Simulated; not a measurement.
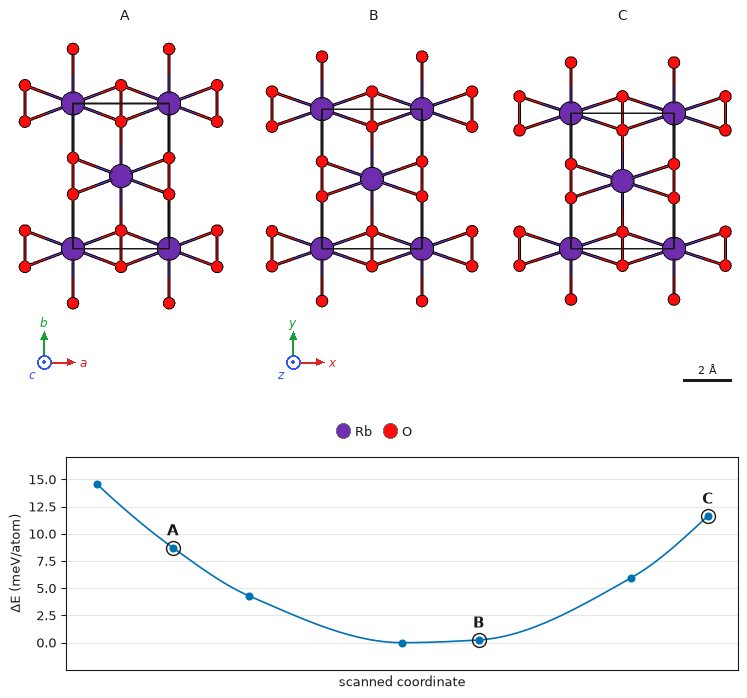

Frames of a one-coordinate scan of a crystal of RbO (Immm). x, y and z are the Cartesian axes of the input. Style: ball-and-stick. Shown: the conventional cell (2 times the calculation's cell), along the c axis. Lengths and directions refer to the drawn axes.

Computed with DFT LDA, scalar-relativistic, plane waves, PAW. Settings: plane-wave cutoff 420 eV; k-point mesh 8 × 8 × 8; occupations gaussian; smearing width 0.05 eV; no spin polarisation. Energies (free energies at the smearing named) are counted from the cell as listed in its source, which wasn't relaxed.

Q: Which coordinate changes from frame to frame?

A: The cell is strained along x and oppositely along y, with the atoms kept at their fractional coordinates. In the frames the strain is −0.03 (A), 0.01 (B), 0.04 (C). The lowest computed point lies at the strain 0.00 (0.0 meV/atom). At the ends of the scan the energy is 14.6 meV/atom (−0.04) and 11.6 meV/atom (0.04). The unrelaxed reference is under a pressure of −3.6 GPa. The distortion keeps the space group Immm. At the strain −0.04 the cell of the drawing goes a 4.201 → 4.033 Å, b 5.983 → 6.222 Å.

Timing: 7 of the runs behind this (LDA single point; inputs of 4 atoms) took 7.8 to 8 s of wall time each (median 7.9 s), on one thread (processor not recorded). The program was a development build.
